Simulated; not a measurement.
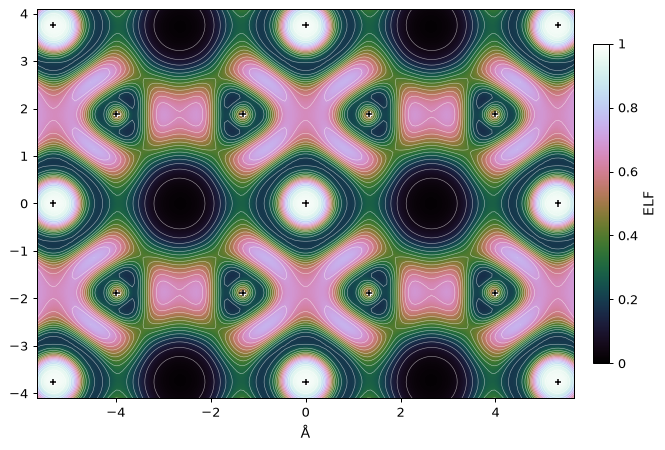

The ELF on a plane through atoms (crosses mark nuclei in the plane).

The calculation used DFT PBEsol, scalar-relativistic, plane waves, PAW.

Candidates:
A. Be2Ag, a = 4.30 Å, b = 4.53 Å, c = 6.40 Å, α = 90.00°, β = 89.97°, γ = 90.00°. Space group Imma; changed on purpose from its base cell (uniaxial strain along a, b, c and atoms relaxed: -4.0 %); computed pressure about 4 GPa in this cell.
B. TiAl3, a = 3.93 Å, b = 3.93 Å, c = 8.81 Å, α = 90.00°, β = 90.00°, γ = 90.00°. Space group I4/mmm; a structure from a database of computed crystals, not necessarily the ambient phase; changed on purpose from its base cell (equal strain along all axes, cell held, atoms relaxed: +3.0 %); computed pressure about −8 GPa in this cell; computed without spin polarisation.
C. CoSi2, a = 5.31 Å, b = 5.31 Å, c = 5.31 Å, α = 90.00°, β = 90.00°, γ = 90.00°. Space group Fm-3m; computed without spin polarisation.

Q: Which system is this?

A: Candidate C: CoSi2 on the (011) plane of the conventional cell, which holds Co and Si. Co–Si (2.30 Å): the ELF peaks at about 0.75 in the valence shell of Si, 0.9 Å from its nucleus, and is about 0.50 at the midpoint.

Wall-clock times: PBEsol single point (8 atoms), 13 s; PBEsol cell relaxation (2 runs, 3 to 6 atoms), 44 s to 1.7 min each. They ran on one thread of AMD EPYC 7R43 (Zen 3) or Intel Xeon Platinum 8488C (Sapphire Rapids). This isn't a like-for-like benchmark. The hosts were shared, so the times are rough. The program was a development build.
